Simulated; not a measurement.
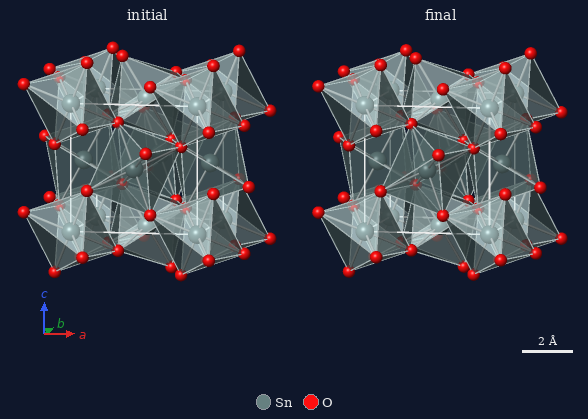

The structure of crystalline SnO₂ (set up in Pa-3) before (left) and after (right) a relaxation, at one scale.

The picture is a polyhedral view of the cell of the calculation, seen slightly off an axis.

The run lets cell and atoms move.

Theory: Kohn-Sham DFT of a periodic cell, r2SCAN, built-in PAW.

The input:
```yaml
crystal:
  lattice:
    - [5.175256, 0.0, 0.0]
    - [0.0, 5.175256, 0.0]
    - [0.0, 0.0, 5.175256]
  atoms:
    - { symbol: Sn, position: [0.0, 0.0, 0.0] }
    - { symbol: Sn, position: [0.5, 0.0, 0.5] }
    - { symbol: Sn, position: [0.5, 0.5, 0.0] }
    - { symbol: Sn, position: [0.0, 0.5, 0.5] }
    - { symbol: O, position: [0.661098, 0.838902, 0.161098] }
    - { symbol: O, position: [0.838902, 0.161098, 0.661098] }
    - { symbol: O, position: [0.161098, 0.661098, 0.838902] }
    - { symbol: O, position: [0.338902, 0.338902, 0.338902] }
    - { symbol: O, position: [0.661098, 0.661098, 0.661098] }
    - { symbol: O, position: [0.838902, 0.338902, 0.161098] }
    - { symbol: O, position: [0.161098, 0.838902, 0.338902] }
    - { symbol: O, position: [0.338902, 0.161098, 0.838902] }
hamiltonian:
  xc: r2scan
  pseudopotentials: { kind: paw }
kpoints:
  mp_grid: { grid: [5, 5, 5] }
scf:
  occupations: { method: fermi_dirac, width: 0.05 }
output:
  forces: true
  stress: true
  eigenvalues: true
  write_density: true
  write_potential: true
  elf: true
  volumetric_format: npy
relax:
  f_tol: 0.01
  max_steps: 40
  cell: { stress_tol: 0.05 }
```

Run as
```bash
dft run input.yaml --threads 4 --pin off --max-ram 11264MiB --backend cpu --events-out ev --progress --plain --runs-dir out
```

Question: Summarise the run.

Answer: The largest moves relative to the cell, 0.007 Å, are those of O atoms. Sn stays in place. Cell: a = b = c 5.175 → 5.101 Å (−1.4 %). Volume −4.3 %. Among the contacts that change: O–Sn 2.113 → 2.083 Å. The space group stays Pa-3 (No. 205). The energy falls by 14.4 meV per atom in 3 accepted moves (4 points after the start). Largest force component: 0.0098 eV/Å at the start, under 0.0001 eV/Å at the end. Pressure: −9.04 GPa at the start and 0.02 GPa at the end. The SCF was repeated once at an unchanged geometry on a basis and grid sized afresh for the cell, which shifted the energy by 0.3 meV per atom at most.

Time and hardware: the r2SCAN cell relaxation behind this (12 atoms in its input) took 18 s of wall time on 4 threads of AMD EPYC 7R43 (Zen 3), with a peak memory of 0.95 GiB. The host was shared, so the time is rough. The program was a development build.
